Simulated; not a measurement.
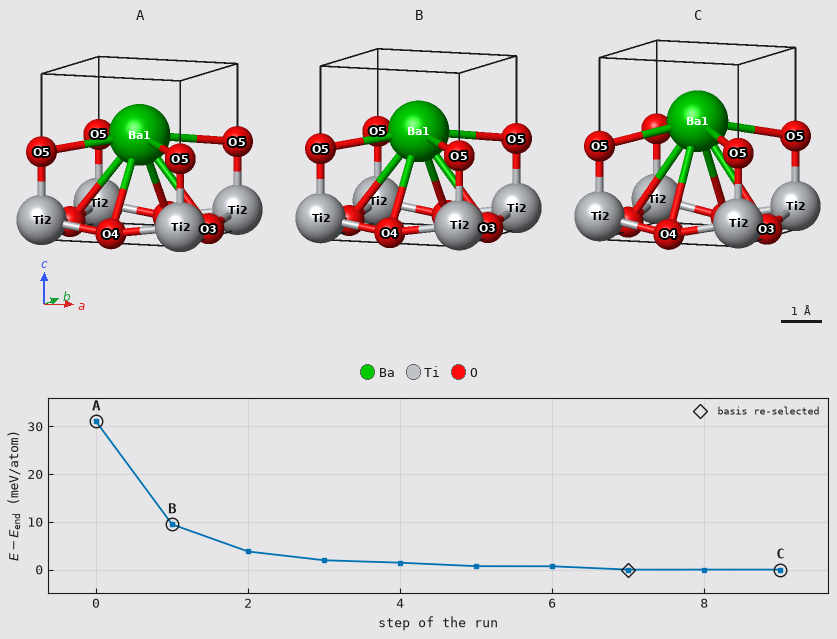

Frames of a relaxation of a crystal of BaTiO$_{3}$ (set up in P4mm), marked on the history of the run. The picture is a ball-and-stick view of the cell of the calculation, seen slightly off an axis.

Case: biaxial strain in the a-b plane of -4.5 %; c and atoms relaxed.

Theory: DFT r2SCAN, scalar-relativistic, plane waves, PAW. (plane-wave cutoff 500 eV; k-point mesh 8 × 8 × 8; occupations gaussian; smearing width 0.02 eV; no spin polarisation; cell relaxed at fixed a, b, gamma; force threshold 0.008 eV/Å; at most 40 steps)

What happens along the run?

The run was cut off at its time limit before it had confirmed the relaxation, so the last structure need not be the relaxed one. After 8 accepted moves (9 points after the start) the energy has fallen by 31.0 meV per atom. The largest force component goes from 1.5 to 0.005 eV/Å. The pressure goes from 19.00 to 5.95 GPa. At 1 point the geometry stayed and the basis and grid were re-selected for the new cell (energy shift of 0.7 meV per atom at most each time). Ba1 moves most relative to the cell: 0.10 Å along +c. Largest moves by element: Ba 0.10 Å, O 0.07 Å, Ti 0.05 Å. The volume changes by +9.7 %, with a = b unchanged at 3.794 Å, c 4.222 → 4.634 Å (+9.7 %). Among the contacts that change: Ba1–O3 2.983 → 3.270 Å, Ba1–Ti2 3.370 → 3.529 Å, Ba1–Ti2 (another image) 3.458 → 3.561 Å, Ti2–O5 1.737 → 1.784 Å. Bond angles that change, for instance: Ba1–O5–Ba1 167.1° → 158.6°, Ba1–O3–Ba1 79.0° → 70.9°, Ti2–O3–Ti2 164.3° → 157.8°. The space group stays P4mm (No. 99). From step 0 to 1: Ba1 moves most (0.03 Å), volume +4.7 %, energy −21.6 meV per atom. From step 1 to 9: Ba1 moves most (0.13 Å), volume +4.8 %, energy −9.5 meV per atom.

| step | E − E(0), meV/atom | largest force component, eV/Å | pressure, GPa | volume, Å³/atom | note |
| --- | --- | --- | --- | --- | --- |
| 0 | 0.00 | 1.5353 | 19.00 | 12.156 |  |
| 1 | -21.57 | 0.6917 | 11.53 | 12.723 |  |
| 2 | -27.25 | 0.2380 | 9.08 | 12.942 |  |
| 3 | -29.09 | 0.2888 | 7.34 | 13.054 |  |
| 4 | -29.60 | 0.2613 | 7.06 | 13.113 |  |
| 5 | -30.33 | 0.0445 | 6.05 | 13.333 |  |
| 6 | -30.35 | 0.0007 | 6.08 | 13.316 |  |
| 7 | -31.05 | 0.0021 | 6.10 | 13.316 | same geometry, new basis |
| 8 | -31.05 | 0.0056 | 5.98 | 13.336 |  |
| 9 | -31.05 | 0.0050 | 5.95 | 13.340 |  |

The r2SCAN cell relaxation behind this (5 atoms in its input) was stopped at its time limit after 8.5 min of wall time on one thread of Intel Xeon at 2.5 GHz (Skylake/Cascade Lake), with a peak memory of 0.57 GiB. Launch command: `dft run input.yaml --threads 1 --pin off --max-ram 2560MiB --backend cpu --events-out ev --progress --plain --runs-dir out`. The host was shared, and the program was a development build.
